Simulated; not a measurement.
AlRu: geometry relaxation

The run: geometry relaxation of AlRu (2 atoms in the cell). Method and program: DFT, PBEsol, plane waves, PAW, no spin polarisation.

The structure derives from a Materials Project entry. Figures and captions count atoms from 1; the log counts them from 0 in places.

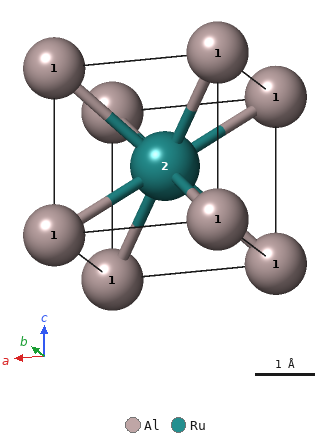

**Figure 1.** The starting structure (ball-and-stick view of the cell of the calculation, seen at an oblique angle; atoms are numbered from 1 in the order of the input). An atom can appear more than once, as a periodic image. Near neighbours in the periodic cell (some may lie outside the picture): Al has 8 Ru at 2.58 Å; Ru has 8 Al at 2.58 Å.

### Results in brief

| quantity | value |
| --- | --- |
| outcome | converged |
| space group (tolerance 0.01 Å) | Pm-3m (221) |
| electrons treated | 19 |
| free energy | −6342.3052 eV |
| Fermi energy | 16.290 eV |
| gap on the k-point mesh | none (metallic) |
| pressure | 0.00 GPa |
| final volume | 26.37 Å³ |
| largest force (length of the vector) at the end | under 0.001 eV/Å |
| final cell | a = 2.976 Å, b = 2.976 Å, c = 2.976 Å, α = 90.00°, β = 90.00°, γ = 90.00° |
| hardware | 4 threads of Intel Xeon (Granite Rapids), 32 GiB of memory available, shared host |
| wall time | 1.8 s (CPU time 5.7 s) |
| peak memory | 0.39 GiB |

### Remarks

Settings noted for this run: scf.mixing.algorithm set to msr1; scf.mixing.beta set to 0.9; scf.mixing.ndim set to 16; basis.ecutrho_ratio set to 6.

### The input
```yaml
crystal:
  lattice:
    - [2.98249544, 0.0, 0.0]
    - [0.0, 2.98249544, 0.0]
    - [0.0, 0.0, 2.98249544]
  atoms:
    - { symbol: Al, position: [0.0, 0.0, 0.0] }
    - { symbol: Ru, position: [0.5, 0.5, 0.5] }
basis:
  ecutwfc: 420
  ecutrho_ratio: 6
kpoints:
  mp_grid: { grid: [14, 14, 14] }
hamiltonian:
  xc: pbesol
scf:
  occupations: { method: gaussian, width: 0.1 }
  mixing: { algorithm: msr1, beta: 0.9, ndim: 16 }
output:
  forces: true
  eigenvalues: true
  stress: true
relax:
  adjacent_minimum: "off"
  f_tol: 0.005
  max_steps: 80
  cell: { stress_tol: 0.05 }
```

Command:
```bash
dft run input.yaml --threads 4 --pin off --max-ram 10240MiB --backend cpu --events-out ev --progress --plain --runs-dir out
```

### The program's output
```
Engine: dft, x86_64-unknown-linux-gnu
Pseudopotentials: kind: paw
Pseudopotential: Al, paw, valence charge 3, recommended cutoff 420 eV (normal), Al.paw
Pseudopotential: Ru, paw, valence charge 16, recommended cutoff 420 eV (normal), Ru.paw
Functional definition: PBEsol
  exchange = pbesol_x
  correlation = pbesol_c
Crystal: 2 atoms, lattice volume = 26.530 Å³
Basis set: ecut = 420 eV, 485 PW (Γ), exchange–correlation on 50×50×50 points (8 copies of the dense FFT grid, shifted against one another)
Bands: 14, of which v1, the nominal top of the filled ones, is band 10 counted from 1 (9 counted from 0)
Symmetry: 48 space group operations
Space group: Pm-3m (ITA 221), of the structure as read, at distance tolerance 3.0e-5 Å
k-points: 120 of 2744
Non-local potential: Al, projectors of the file, l = 0: 2, l = 1: 2, l = 2: 1
Non-local potential: Ru, projectors of the file, l = 0: 3, l = 1: 2, l = 2: 2, l = 3: 1
PAW form: soft (Blöchl's): semilocal exchange-correlation on the pseudo side does not see the compensation charge
PAW frozen core: Al, regenerated for the run's functional, and the local potential with it (the file was generated under x = pbe(κ = 0.804, μ = 0.2195149727645171), c = pbe(β = 0.06672455060314922))
PAW frozen core: Ru, regenerated for the run's functional, and the local potential with it (the file was generated under x = pbe(κ = 0.804, μ = 0.2195149727645171), c = pbe(β = 0.06672455060314922))
PAW one-centre angular grid: Al, 110 points (default); XC on 64 Gauss nodes
PAW one-centre angular grid: Ru, 590 points (default); XC on 64 Gauss nodes
Initial density: superposition of atomic densities (neutral atoms: chi_scale 0, normalization atom), corrected by the library's trained network
Initial wavefunctions: pseudopotential atomic-orbital guess
Functional: x = pbesol(κ = 0.804, μ = 0.12345679012345678), c = pbesol(β = 0.046)
SCF iter   1: F=—  HF=-6342.310034 eV  |F-HF|=—  |Δ(HF+E_count)|=         —  Δρ=9.19e-3  dr2=2.44e-2  ethr=1.77e-3  ⟨swp⟩=5.0  Hψ=8930  notcnv=0
preconditioner: auto → none  [metal: Δε(μ)=0.023 eV  Ē_g=8.946 eV  σ=0.100 eV  W_gap=0.13  n_scr=6 (ndim 16)  ℏωp=23.9 eV  f_vac=0.000  D(μ)=1.82/eV (n_scr^D=18)  sad-step TF]
SCF iter   2: F=—  HF=-6342.306730 eV  |F-HF|=—  |Δ(HF+E_count)|=   3.30e-3  Δρ=6.17e-3  dr2=1.20e-2  ethr=1.29e-4  ⟨swp⟩=2.2  Hψ=4194  notcnv=0  defer=21
SCF iter   3: F=—  HF=-6342.304517 eV  |F-HF|=—  |Δ(HF+E_count)|=   2.21e-3  Δρ=4.45e-4  dr2=1.05e-5  ethr=6.33e-5  ⟨swp⟩=2.4  Hψ=2329  notcnv=0  defer=21
SCF iter   4: F=—  HF=-6342.304521 eV  |F-HF|=—  |Δ(HF+E_count)|=   4.26e-6  Δρ=6.51e-5  dr2=1.37e-6  ethr=5.51e-8  ⟨swp⟩=2.4  Hψ=2718  notcnv=0  defer=21
iter 5 did not close the SCF: its close was put off for the readings that it lacked (scf_convergence_deferred on its scf_iter line)
SCF iter   5: F=-6342.304521 eV  HF=-6342.304521 eV  |F-HF|=1.07e-8  |Δ(HF+E_count)|=   2.32e-7  Δρ=6.33e-6  dr2=1.27e-8  ethr=7.21e-9  ⟨swp⟩=2.2  Hψ=2149  notcnv=0  defer=21
SCF iter   6: F=-6342.304521 eV  HF=-6342.304521 eV  |F-HF|=7.73e-11  |Δ(HF+E_count)|=   3.65e-9  Δρ=6.89e-7  dr2=1.32e-10  ethr=6.70e-11  ⟨swp⟩=2.6  Hψ=5505  notcnv=0
SCF 1 converged in 6 iterations: F = -6342.304521 eV  dr2 = 1.32e-10
  greatest PAW one-centre occupation: 0.999 electrons in one spin orbital (limit 2), on the Ru atom at site 1 (counted from 0), in its partial waves of l = 0
relax step   1: F+E_penalty+E_count = -6342.30452075 eV  Δ(F+E_penalty+E_count) = +0.000e0 eV  max|allowed force component| = 1.054e-28 eV/Å  Δτ_max = 0.0000 Å  P = -1.351 GPa  Ω = 26.530 Å³  (6 SCF iters, dr2 threshold 1.00e-7 eV, accepted)
Crystal: 2 atoms, lattice volume = 26.327 Å³
Initial density: handed on by an earlier stage of this run
Initial wavefunctions: those handed on with the density
iter 1 solved again at ethr=1.82e-6 eV; its pass at ethr=3.10e-3 eV (dr2=3.45e-4 eV) is discarded
SCF iter   1: F=—  HF=-6342.305326 eV  |F-HF|=—  |Δ(HF+E_count)|=         —  Δρ=9.51e-4  dr2=3.31e-4  ethr=1.82e-6  ⟨swp⟩=2.0  Hψ=9568  notcnv=0
preconditioner: auto → none  [metal: Δε(μ)=0.024 eV  Ē_g=9.027 eV  σ=0.100 eV  W_gap=0.13  n_scr=6 (ndim 16)  ℏωp=24.0 eV  f_vac=0.000  D(μ)=1.85/eV (n_scr^D=18)]
SCF iter   2: F=—  HF=-6342.305744 eV  |F-HF|=—  |Δ(HF+E_count)|=   4.18e-4  Δρ=2.52e-3  dr2=2.31e-3  ethr=1.74e-6  ⟨swp⟩=2.0  Hψ=2797  notcnv=0  recentre
SCF iter   3: F=—  HF=-6342.305252 eV  |F-HF|=—  |Δ(HF+E_count)|=   4.92e-4  Δρ=2.21e-4  dr2=1.44e-5  ethr=1.74e-6  ⟨swp⟩=2.0  Hψ=2696  notcnv=0
SCF iter   4: F=—  HF=-6342.305247 eV  |F-HF|=—  |Δ(HF+E_count)|=   5.32e-6  Δρ=1.08e-5  dr2=8.50e-9  ethr=1.05e-9  ⟨swp⟩=3.4  Hψ=7472  notcnv=0
SCF iter   5: F=-6342.305247 eV  HF=-6342.305247 eV  |F-HF|=1.20e-10  |Δ(HF+E_count)|=  6.33e-10  Δρ=2.40e-6  dr2=3.39e-10  ethr=4.47e-11  ⟨swp⟩=1.8  Hψ=5038  notcnv=0
SCF 2 converged in 5 iterations: F = -6342.305247 eV  dr2 = 3.39e-10
relax step   2: F+E_penalty+E_count = -6342.30524666 eV  Δ(F+E_penalty+E_count) = -7.259e-4 eV  max|allowed force component| = 1.591e-29 eV/Å  Δτ_max = 0.0000 Å  P = +0.320 GPa  Ω = 26.327 Å³  energy of the carried Pulay correction = +6.454e-5 eV  (5 SCF iters, dr2 threshold 2.00e-7 eV, accepted)
Crystal: 2 atoms, lattice volume = 26.366 Å³
iter 1 solved again at ethr=6.32e-8 eV; its pass at ethr=3.10e-3 eV (dr2=1.20e-5 eV) is discarded
SCF iter   1: F=—  HF=-6342.305277 eV  |F-HF|=—  |Δ(HF+E_count)|=         —  Δρ=1.81e-4  dr2=1.19e-5  ethr=6.32e-8  ⟨swp⟩=2.1  Hψ=9296  notcnv=0
preconditioner: auto → none  [metal: Δε(μ)=0.019 eV  Ē_g=9.018 eV  σ=0.100 eV  W_gap=0.11  n_scr=6 (ndim 16)  ℏωp=24.0 eV  f_vac=0.000  D(μ)=1.86/eV (n_scr^D=18)]
SCF iter   2: F=—  HF=-6342.305290 eV  |F-HF|=—  |Δ(HF+E_count)|=   1.37e-5  Δρ=4.78e-4  dr2=8.31e-5  ethr=6.29e-8  ⟨swp⟩=2.0  Hψ=2791  notcnv=0
SCF iter   3: F=—  HF=-6342.305273 eV  |F-HF|=—  |Δ(HF+E_count)|=   1.78e-5  Δρ=2.60e-5  dr2=2.01e-7  ethr=6.29e-8  ⟨swp⟩=2.0  Hψ=2697  notcnv=0
SCF iter   4: F=-6342.305273 eV  HF=-6342.305273 eV  |F-HF|=3.44e-10  |Δ(HF+E_count)|=   4.74e-8  Δρ=2.10e-6  dr2=5.52e-10  ethr=1.05e-9  ⟨swp⟩=4.9  Hψ=6791  notcnv=0
SCF 3 converged in 4 iterations: F = -6342.305273 eV  dr2 = 5.52e-10
relax step   3: F+E_penalty+E_count = -6342.30527256 eV  Δ(F+E_penalty+E_count) = -2.590e-5 eV  max|allowed force component| = 2.183e-29 eV/Å  Δτ_max = 0.0000 Å  P = -0.003 GPa  Ω = 26.366 Å³  energy of the carried Pulay correction = +5.221e-5 eV  (4 SCF iters, dr2 threshold 2.00e-7 eV, accepted)
Initial wavefunctions: pseudopotential atomic-orbital guess (no wavefunctions were taken with the density)
iter 1 solved again at ethr=9.00e-9 eV; its pass at ethr=3.10e-3 eV (dr2=1.71e-6 eV) is discarded
SCF iter   1: F=—  HF=-6342.305222 eV  |F-HF|=—  |Δ(HF+E_count)|=         —  Δρ=1.03e-5  dr2=3.81e-9  ethr=9.00e-9  ⟨swp⟩=3.0  Hψ=13410  notcnv=0
preconditioner: auto → none  [metal: Δε(μ)=0.020 eV  Ē_g=9.017 eV  σ=0.100 eV  W_gap=0.11  n_scr=6 (ndim 16)  ℏωp=24.0 eV  f_vac=0.000  D(μ)=1.86/eV (n_scr^D=18)]
SCF iter   2: F=—  HF=-6342.305221 eV  |F-HF|=—  |Δ(HF+E_count)|=   1.32e-6  Δρ=2.54e-6  dr2=1.83e-9  ethr=2.01e-11  ⟨swp⟩=2.0  Hψ=2806  notcnv=0
SCF iter   3: F=—  HF=-6342.305221 eV  |F-HF|=—  |Δ(HF+E_count)|=  8.05e-10  Δρ=3.83e-6  dr2=5.30e-9  ethr=9.62e-12  ⟨swp⟩=2.0  Hψ=2718  notcnv=0  recentre
SCF iter   4: F=-6342.305221 eV  HF=-6342.305221 eV  |F-HF|=0.00e0  |Δ(HF+E_count)|=   1.14e-9  Δρ=2.21e-7  dr2=5.24e-12  ethr=1.00e-12  ⟨swp⟩=4.2  Hψ=8278  notcnv=0
SCF 4 converged in 4 iterations: F = -6342.305221 eV  dr2 = 5.24e-12
relax step   4: F+E_penalty+E_count = -6342.30522077 eV  Δ(F+E_penalty+E_count) = +5.179e-5 eV  max|allowed force component| = 1.696e-29 eV/Å  Δτ_max = 0.0000 Å  P = -0.004 GPa  Ω = 26.366 Å³  stress off target by 4.28e-3 GPa  SCF on the basis re-selected at this cell (its energy is not comparable with the rows above)  (4 SCF iters)
```

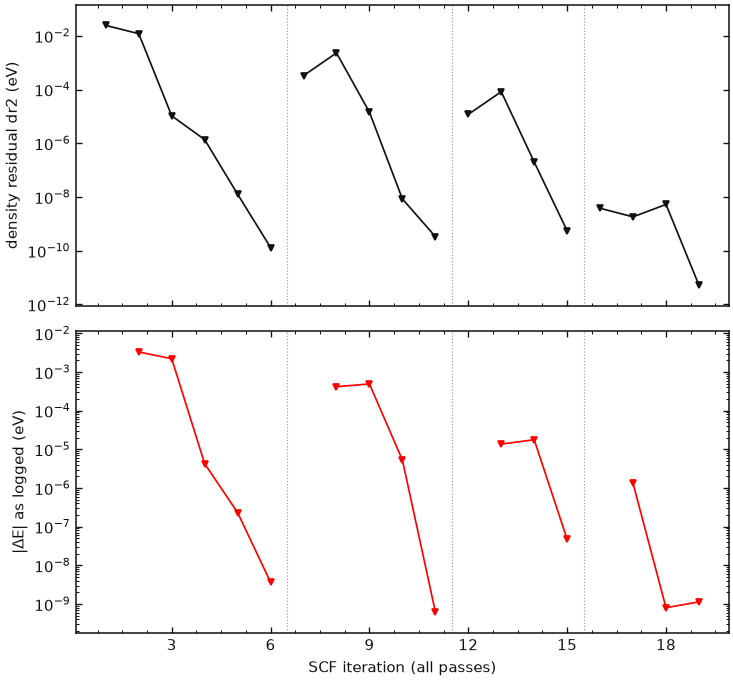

**Figure 2.** Convergence of the self-consistent field: density residual dr2 and size of the energy change against the SCF iteration. The dotted lines part the SCF passes of the relaxation: geometry steps, rejected trials and re-solves on a re-selected basis. The passes take 6, 5, 4 and 4 iterations.

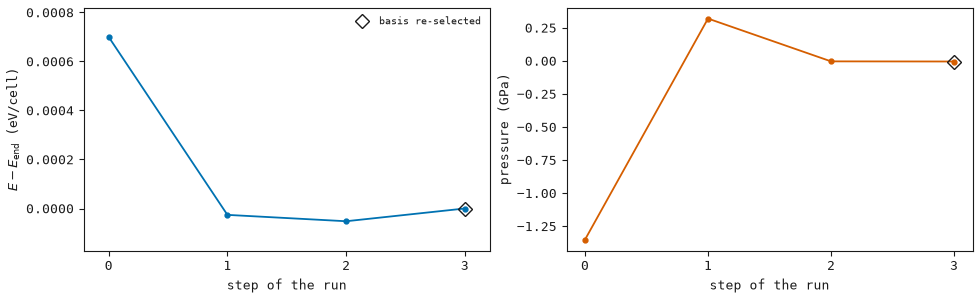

**Figure 3.** Progress of the relaxation, step by step (the first geometry is step 0 here and step 1 in the log). The energy falls by 0.8 meV per cell of the calculation in 2 geometry steps. All forces vanish by symmetry, so only the cell relaxes. The pressure goes from −1.35 to 0.00 GPa. The atoms keep their places relative to the cell (all moves are under 0.005 Å). A last SCF at the same geometry on a re-selected plane-wave basis shifts the energy by +0.1 meV per cell of the calculation.

```
basis re-selected at this cell: Δ(F+E_penalty+E_count) = +5.179e-5 eV, ΔP = -0.001 GPa vs the last step (what re-selecting the basis moved, of the pressure what is left beyond the Pulay correction that the steps carried, after the strain that the cell walked since its last selection, with what the two solves' SCF thresholds leave and, on support functions, any second-order correction that the steps lacked; it is no measure of the basis error at this ecutwfc). This SCF's stress stands 4.28e-3 GPa from its target on what of the cell is left free (relax.cell.stress_tol is 5.00e-2 GPa) and its largest allowed force component is 1.70e-29 eV/Å (relax.f_tol is 5.00e-3 eV/Å): within both
SCF converged after 4 iterations
Free energy (F): -6342.305221 eV
Harris-Foulkes:  -6342.305221 eV  (|F-HF|=0.00e0)
Internal energy: -6342.295932 eV  (E = F + TS)
E sigma→0 (E₀):  -6342.300576 eV
Entropy (-TS):   -0.009289 eV (-4.644 meV/atom)
Fermi energy:    16.289865 eV
--- Per-component energies (eV) ---
  E_band       = -116.610209
  E_kinetic    = 543.852670
  E_local      = -1784.350745  (includes V_loc(G=0)·N_el)
  E_nonlocal   = 356.646490
  E_hartree    = 632.797620
  E_xc         = -231.025670
  E_vxc        = -270.633110  (∫ρ·V_xc dr)
  E_paw        = -3855.420246  (= ΣΔE_a)
  E_vpaw       = -227.720924  (= ΣTr[D̂ρ^β])
  E_aug_tail   = 0.000073  (compensation charges beyond the density's cutoff)
  E_ewald      = -2005.068558
  E_core_change = 0.272435  (= ΣΔE_core)
  E_smearing   = -0.009289  (= −TS)
  E_closure    = -0.000000  (closes the sum)
  Σ components = -6342.305221   (vs F -6342.305221, Δ=0.00e0)
--- Forces (eV/Å), atoms counted from 1 ---
  atom   1  Al     0.00000000     0.00000000     0.00000000
  atom   2  Ru    -0.00000000     0.00000000    -0.00000000
  max |Σ_I F_I| component: 3.34e-29 eV/Å
--- Stress (GPa, compression-positive) ---
       -0.004283       0.000000       0.000000
       -0.000000      -0.004283      -0.000000
        0.000000      -0.000000      -0.004283
  P = ⅓ Tr σ = -0.0043 GPa (-0.043 kbar)
--- Band table (eV; the first three rows and the last of 120) ---
  k-point 0: bands = ["-55.4357", "-25.4057", "-25.4057", "-25.4057", "6.5299", "12.6177", "12.6177", "16.4866", "16.4866", "16.4866", "22.4311", "22.4311", "22.4311", "27.3375"]
  k-point 1: bands = ["-55.4349", "-25.4169", "-25.4047", "-25.4047", "6.6292", "12.6529", "12.6542", "16.3597", "16.3597", "16.4991", "21.9476", "22.6318", "22.6318", "27.1059"]
  k-point 2: bands = ["-55.4325", "-25.4482", "-25.4021", "-25.4021", "6.9224", "12.7356", "12.7540", "16.0366", "16.0366", "16.5344", "20.9217", "23.1767", "23.1767", "26.5048"]
  k-point 119: bands = ["-55.3858", "-25.5764", "-25.5764", "-25.5764", "11.5755", "11.5755", "11.5755", "17.9570", "17.9570", "18.9819", "20.4276", "20.4276", "20.4276", "25.0049"]
--- Relaxed structure (3 steps of the walk, 3 accepted, 1 SCFs on fresh bases) ---
  F+E_penalty+E_count = -6342.30522077 eV   max|allowed force component| = 1.696e-29 eV/Å   (the final SCF, on the basis selected at the relaxed cell)
  cell:  # Å, volume = 26.3655 Å³
    - [2.976314591447161, 6.740754805355326e-34, -1.2839532962581572e-34]
    - [6.740754805355326e-34, 2.976314591447161, 8.024708101613482e-36]
    - [-1.2839532962581572e-34, 8.024708101613482e-36, 2.976314591447161]
  atoms:
    - { symbol: Al, position: [-8.609926298889525e-35, -5.381203936801212e-36, 5.3812039368036594e-36] }
    - { symbol: Ru, position: [0.49999999999999994, 0.49999999999999994, 0.49999999999999994] }
```

### Trajectory as extended XYZ (Å, eV, eV/Å), 4 frames, from step=1 to step=4
```
2
Lattice="2.9825 0.0000 0.0000 0.0000 2.9825 0.0000 0.0000 0.0000 2.9825" Properties=species:S:1:pos:R:3:forces:R:3 step=1 energy=-6342.30452 pressure_GPa=-1.35
Al    0.0000    0.0000    0.0000    0.0000   0.0000   0.0000
Ru    1.4912    1.4912    1.4912    0.0000   0.0000   0.0000
2
Lattice="2.9749 0.0000 0.0000 0.0000 2.9749 0.0000 0.0000 0.0000 2.9749" Properties=species:S:1:pos:R:3:forces:R:3 step=2 energy=-6342.30525 pressure_GPa=0.32
Al    0.0000    0.0000    0.0000    0.0000   0.0000   0.0000
Ru    1.4874    1.4874    1.4874    0.0000   0.0000   0.0000
2
Lattice="2.9763 0.0000 0.0000 0.0000 2.9763 0.0000 0.0000 0.0000 2.9763" Properties=species:S:1:pos:R:3:forces:R:3 step=3 energy=-6342.30527 pressure_GPa=-0.00
Al    0.0000    0.0000    0.0000    0.0000   0.0000   0.0000
Ru    1.4882    1.4882    1.4882    0.0000   0.0000   0.0000
2
Lattice="2.9763 0.0000 0.0000 0.0000 2.9763 0.0000 0.0000 0.0000 2.9763" Properties=species:S:1:pos:R:3:forces:R:3 step=4 energy=-6342.30522 pressure_GPa=-0.00
Al    0.0000    0.0000    0.0000    0.0000   0.0000   0.0000
Ru    1.4882    1.4882    1.4882    0.0000   0.0000   0.0000
```
